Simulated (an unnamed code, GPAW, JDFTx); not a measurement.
Misses of the computed equilibrium volume against measured values for 10 crystals, in order of the measured value (5.91 to 22.58 Å³/atom). Calculated with the unnamed code, GPAW, JDFTx for static lattices; spin-orbit coupling is off unless named.

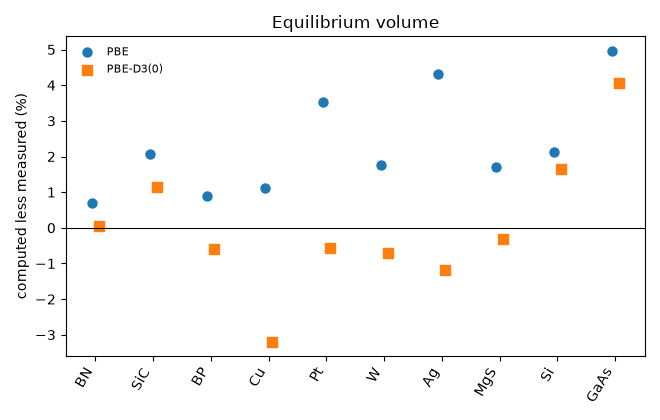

Question: Read the plot: how do the levels err?

Answer: PBE-D3(0) lies closest. Mean absolute errors: PBE-D3(0) 1.3, PBE 2.3 %; mean signed errors: PBE +2.3, PBE-D3(0) +0.0. The worst miss is PBE on GaAs (+5.0). Measured values are compiled from printed reference works.

The unnamed code was a development build.
